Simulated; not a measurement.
## Run report: MoSi2, single-point calculation

MoSi2 (3 atoms in the cell), computed with DFT PBE, scalar-relativistic, plane waves, PAW, PAW set soft_1, no spin polarisation.

The structure derives from an entry of the Crystallography Open Database. Figures and captions count atoms from 1; the log counts them from 0 in places.

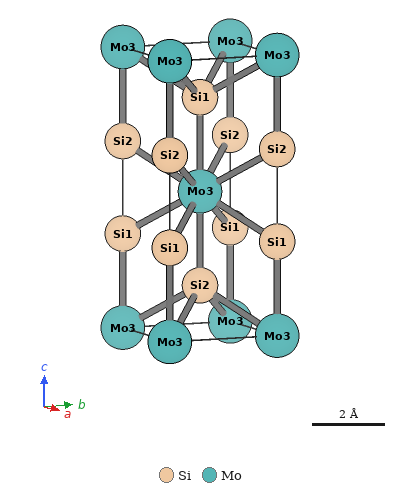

**Figure 1.** The structure as given in the input (ball-and-stick view of the cell 2 times as large as that of the calculation, set on its symmetry axes, seen slightly off an axis; atoms are numbered from 1 in the order of the input). An atom can appear more than once, as a periodic image.

### Input
```yaml
crystal:
  lattice:
    - [-1.6298787326, 1.6298787326, 3.9366136217]
    - [1.6298787326, -1.6298787326, 3.9366136217]
    - [1.6298787326, 1.6298787326, -3.9366136217]
  atoms:
    - { symbol: Si, position: [0.3350971189, 0.3350971189, 0.0] }
    - { symbol: Si, position: [0.6649028811, 0.6649028811, 0.0] }
    - { symbol: Mo, position: [0.0, 0.0, 0.0] }
basis:
  ecutwfc: 420
kpoints:
  mp_grid: { grid: [18, 18, 18] }
hamiltonian:
  xc: pbe
  pseudopotentials: { kind: paw, paw: { folder: soft_1 } }
scf:
  occupations: { method: gaussian, width: 0.15 }
output:
  forces: true
  stress: true
  eigenvalues: true
  write_density: true
  write_potential: true
  elf: true
  volumetric_format: npy
```

Launched with:
```bash
dft run input.yaml --threads 2 --pin off --max-ram 4096MiB --backend cpu --events-out ev --progress --plain --runs-dir out
```

### Log
```
Engine: dft, aarch64-unknown-linux-gnu
Pseudopotentials: kind: paw
Pseudopotential: Si, paw, valence charge 4, recommended cutoff 420 eV (normal), [file]
Pseudopotential: Mo, paw, valence charge 14, recommended cutoff 420 eV (normal), [file]
Functional definition: PBE
  parameter kappa = 0.804
  parameter beta = 0.06672455060314922
  exchange = pbe_x(kappa = kappa, mu = beta*pi^2/3)
  correlation = pbe_c(beta = beta)
Crystal: 3 atoms, lattice volume = 41.831 Å³
Basis set: ecut = 420 eV, 833 PW (Γ), exchange–correlation on 64×64×64 points (8 copies of the dense FFT grid, shifted against one another)
Bands: 15, of which v1, the nominal top of the filled ones, is band 11 counted from 1 (10 counted from 0)
Symmetry: 16 space group operations
Space group: I4/mmm (ITA 139), of the structure as read, at distance tolerance 3.5e-5 Å
k-points: 480 of 5832
Non-local potential: Si, projectors of the file, l = 0: 2, l = 1: 2, l = 2: 1
Non-local potential: Mo, projectors of the file, l = 0: 3, l = 1: 2, l = 2: 2, l = 3: 1
PAW form: soft (Blöchl's): semilocal exchange-correlation on the pseudo side does not see the compensation charge
PAW one-centre angular grid: Si, 110 points (default); XC on 64 Gauss nodes
PAW one-centre angular grid: Mo, 590 points (default); XC on 64 Gauss nodes
Initial density: superposition of atomic densities (chi_scale 0.1, normalization cell, long waves kept (reshape's long-wave potential 0.00 eV rms))
Initial wavefunctions: pseudopotential atomic-orbital guess
Functional: x = pbe(κ = 0.804, μ = 0.2195149727645171), c = pbe(β = 0.06672455060314922)
SCF iter   1: F=—  HF=-6230.426741 eV  |F-HF|=—  |Δ(HF+E_count)|=         —  Δρ=9.32e-2  dr2=5.75e0  ethr=3.10e-3  ⟨swp⟩=5.3  Hψ=41276  notcnv=0
preconditioner: auto → Kerker (q_TF=auto, 2.451 Å⁻¹)  [metal: Δε(μ)=0.003 eV  Ē_g=7.881 eV  σ=0.150 eV  W_gap=0.01  n_scr=10 (ndim 8)  ℏωp=21.5 eV  f_vac=0.000  D(μ)=0.62/eV (n_scr^D=2)]
SCF iter   2: F=—  HF=-6229.188739 eV  |F-HF|=—  |Δ(HF+E_count)|=    1.24e0  Δρ=2.99e-2  dr2=2.71e-1  ethr=3.10e-3  ⟨swp⟩=2.6  Hψ=18190  notcnv=0  defer=6
SCF iter   3: F=—  HF=-6229.151957 eV  |F-HF|=—  |Δ(HF+E_count)|=   3.68e-2  Δρ=1.52e-2  dr2=6.99e-2  ethr=1.23e-3  ⟨swp⟩=2.3  Hψ=10241  notcnv=0  defer=6
SCF iter   4: F=—  HF=-6229.140837 eV  |F-HF|=—  |Δ(HF+E_count)|=   1.11e-2  Δρ=2.62e-3  dr2=3.06e-3  ethr=3.18e-4  ⟨swp⟩=2.8  Hψ=11007  notcnv=0  defer=6
SCF iter   5: F=—  HF=-6229.140103 eV  |F-HF|=—  |Δ(HF+E_count)|=   7.34e-4  Δρ=3.30e-4  dr2=8.03e-5  ethr=1.39e-5  ⟨swp⟩=2.9  Hψ=11912  notcnv=0  defer=6
SCF iter   6: F=—  HF=-6229.140100 eV  |F-HF|=—  |Δ(HF+E_count)|=   3.37e-6  Δρ=3.30e-5  dr2=5.56e-7  ethr=3.65e-7  ⟨swp⟩=2.2  Hψ=9233  notcnv=0  defer=5
SCF iter   7: F=-6229.140099 eV  HF=-6229.140099 eV  |F-HF|=3.75e-9  |Δ(HF+E_count)|=   5.34e-8  Δρ=5.77e-6  dr2=1.37e-8  ethr=4.55e-10  ⟨swp⟩=9.5  Hψ=51223  notcnv=0
SCF 1 converged in 7 iterations: F = -6229.140099 eV  dr2 = 1.37e-8
  greatest PAW one-centre occupation: 0.999 electrons in one spin orbital (limit 2), on the Mo atom at site 2 (counted from 0), in its partial waves of l = 0
SCF converged after 7 iterations
Free energy (F): -6229.140099 eV
Harris-Foulkes:  -6229.140099 eV  (|F-HF|=3.75e-9)
Internal energy: -6229.137428 eV  (E = F + TS)
E sigma→0 (E₀):  -6229.138764 eV
Entropy (-TS):   -0.002671 eV (-0.890 meV/atom)
Fermi energy:    15.198130 eV
--- Per-component energies (eV) ---
  E_band       = -61.333533
  E_kinetic    = 508.607777
  E_local      = -1154.538120  (includes V_loc(G=0)·N_el)
  E_nonlocal   = 192.024593
  E_hartree    = 437.244764
  E_xc         = -291.962568
  E_vxc        = -319.186837  (∫ρ·V_xc dr)
  E_paw        = -4234.799457  (= ΣΔE_a)
  E_vpaw       = -162.728763  (= ΣTr[D̂ρ^β])
  E_aug_tail   = 0.000107  (compensation charges beyond the density's cutoff)
  E_ewald      = -1685.714524
  E_smearing   = -0.002671  (= −TS)
  E_closure    = -0.000000  (closes the sum)
  Σ components = -6229.140099   (vs F -6229.140099, Δ=0.00e0)
--- Forces (eV/Å), atoms counted from 1 ---
  atom   1  Si     0.00000000    -0.00000000     0.04451141
  atom   2  Si    -0.00000000    -0.00000000    -0.04451141
  atom   3  Mo     0.00000000    -0.00000000     0.00000000
  max |Σ_I F_I| component: 2.08e-17 eV/Å
--- Stress (GPa, compression-positive) ---
       -6.281467       0.000000       0.000000
        0.000000      -6.281467       0.000000
        0.000000       0.000000      -2.196846
  P = ⅓ Tr σ = -4.9199 GPa (-49.199 kbar)
--- Band table (eV; the first three rows and the last of 480) ---
  k-point 0: bands = ["-45.5405", "-19.6517", "-19.6115", "-19.6115", "2.1250", "9.1125", "11.9339", "12.3827", "12.6645", "12.6645", "15.5154", "18.0781", "18.5361", "18.5361", "18.5675"]
  k-point 1: bands = ["-45.5397", "-19.6505", "-19.6177", "-19.6168", "2.2165", "9.1925", "11.5411", "12.4032", "12.4378", "13.0981", "15.1634", "17.7813", "18.3946", "18.5819", "18.7067"]
  k-point 2: bands = ["-45.5372", "-19.6471", "-19.6354", "-19.6322", "2.4872", "9.4157", "11.0093", "11.8827", "12.4686", "13.6871", "14.3193", "17.3364", "18.3178", "18.6898", "18.8912"]
  k-point 479: bands = ["-45.5401", "-19.6725", "-19.6130", "-19.6130", "4.0093", "5.3457", "11.9160", "13.1364", "14.6617", "14.6617", "14.6945", "14.6945", "15.6481", "19.9742", "20.0351"]
```

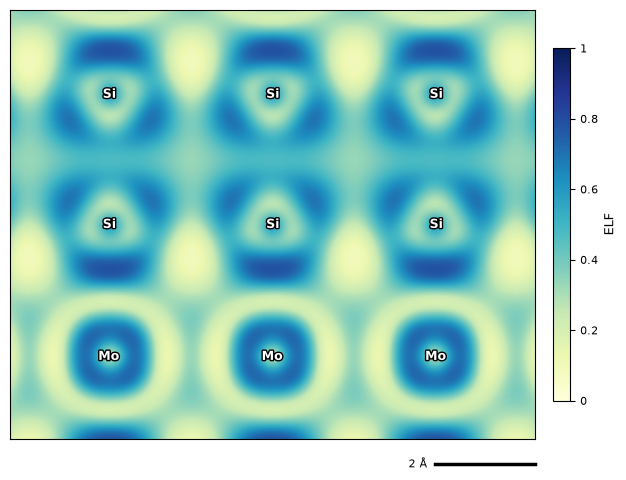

**Figure 2.** ELF on the (010) plane of the conventional cell. Si–Mo (2.64 Å): the ELF is about 0.40 at the midpoint. The strong features right at Mo lie inside the PAW spheres (semicore, d or f shells) and say nothing about bonding. The plotted fields are those of the smooth pseudo-waves, so they aren't physical inside the PAW spheres.

### Summary

```json
{"quantity": "outcome", "value": "converged"}
{"quantity": "space group (tolerance 0.01 Å)", "value": "I4/mmm (139)"}
{"quantity": "electrons treated", "value": "22"}
{"quantity": "free energy", "value": "−6229.1401 eV"}
{"quantity": "Fermi energy", "value": "15.198 eV"}
{"quantity": "gap on the k-point mesh", "value": "none (metallic)"}
{"quantity": "pressure", "value": "−4.92 GPa"}
{"quantity": "largest force (length of the vector)", "value": "0.045 eV/Å"}
{"quantity": "hardware", "value": "2 threads of Arm Neoverse V2, 24 GiB of memory available, shared host"}
{"quantity": "wall time", "value": "9.7 s (CPU time 19 s)"}
{"quantity": "peak memory", "value": "0.53 GiB"}
```
